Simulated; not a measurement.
Start from this file.

```
CELL_PARAMETERS angstrom
-1.98819 3.44364 0.00000
-3.97637 0.00000 0.00000
-1.98819 1.14788 6.49738
ATOMIC_POSITIONS crystal
Ga 0.20587 0.96817 0.63879
Ga 0.69245 0.52093 0.12181
P 0.54293 0.34840 0.54020
As 0.00000 0.00000 0.00000
```

> What would you see if this were drawn?

The structure is one of Ga2AsP. The space group is P1: only translations remain. Cell content 2 Ga, 1 As, 1 P; Z = 1. The P atoms are each bonded to four Ga in a distorted tetrahedral arrangement at 2.33 to 2.72 Å. Each As atom has four Ga in a distorted tetrahedral arrangement at 2.09 to 2.66 Å around it. The bonds build a three-dimensional framework.

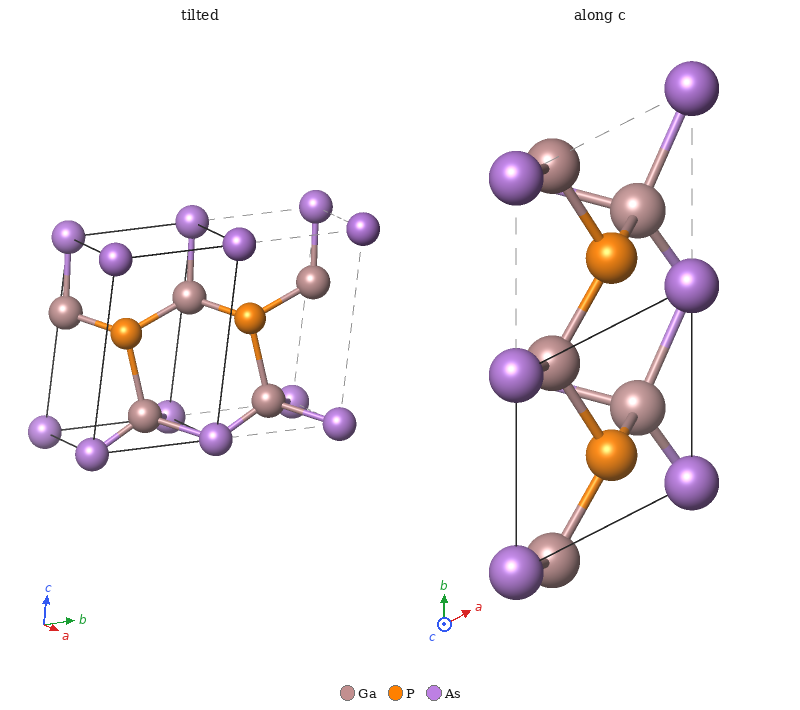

An orthographic ball-and-stick view of the structure, slightly off an axis and along the c axis. A block of 1×2×1 cells is shown, with one unit cell in solid outline.

It derives from a structure listed in the Materials Project. The cell was then strained or its atoms displaced on purpose. A calculation with the program used it as input.

At this level of theory the cell isn't at rest (compressed, at 4 GPa and force components up to 4.9 eV/Å), so its distances can differ from those at equilibrium, the more so the softer the solid.

The PBE single point behind this (4 atoms in its input) took 95 s of wall time on one thread of Arm Neoverse V1, with a peak memory of 0.88 GiB. Launch command: `dft run input.yaml --threads 1 --pin off --max-ram 2560MiB --backend cpu --events-out ev --progress --plain --runs-dir out`. The host was shared with other jobs. The program was a development build.
